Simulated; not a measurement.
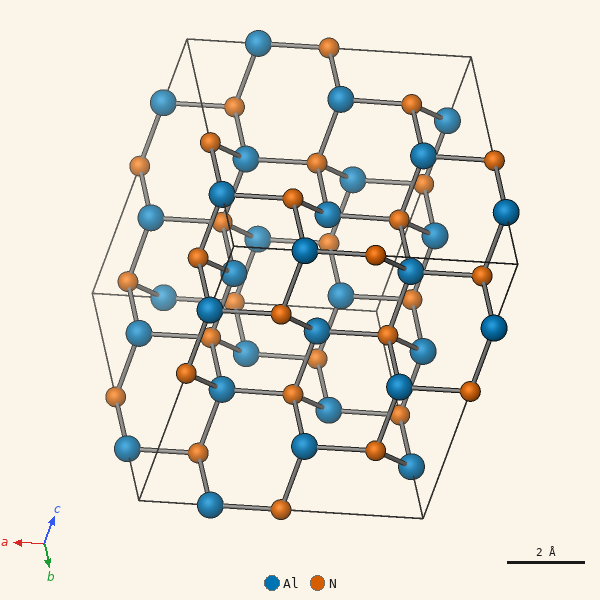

Figure: ball-and-stick view from a general direction. The edges of the supercell are marked. The host is AlN, in a cell of 32 sites, and the cell is neutral.

Where does the cell differ from the host, and how?

Answer. A nitrogen vacancy. Around the empty site lie four Al at about 1.9 Å.

The numbers come from DFT PBE, scalar-relativistic, plane waves, PAW, using a cutoff energy of 420 eV, a 2×2×2 grid in reciprocal space, Gaussian smearing of 0.01 eV, collinear spins.

Does the defect leave unpaired spin?

Answer. Yes, a net moment of 0.5 μB per cell in this solution.

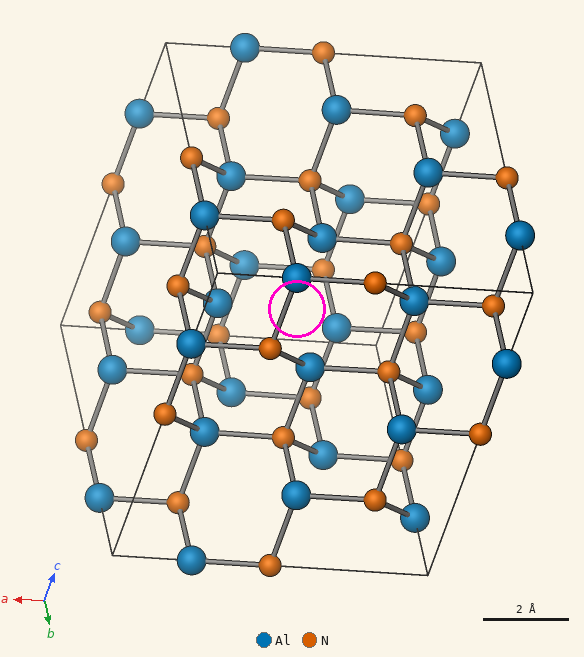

The same cell with a ring at the defect's site.

The atoms were relaxed in the host's cell with the program, DFT PBE, scalar-relativistic, plane waves, PAW.

Time and hardware: the PBE relaxation behind this (31 atoms in its input) needed 28 s of wall time on 4 threads of Arm Neoverse V1, with a peak memory of 0.96 GiB. The machine was shared, so the time is rough. The program was a development build.
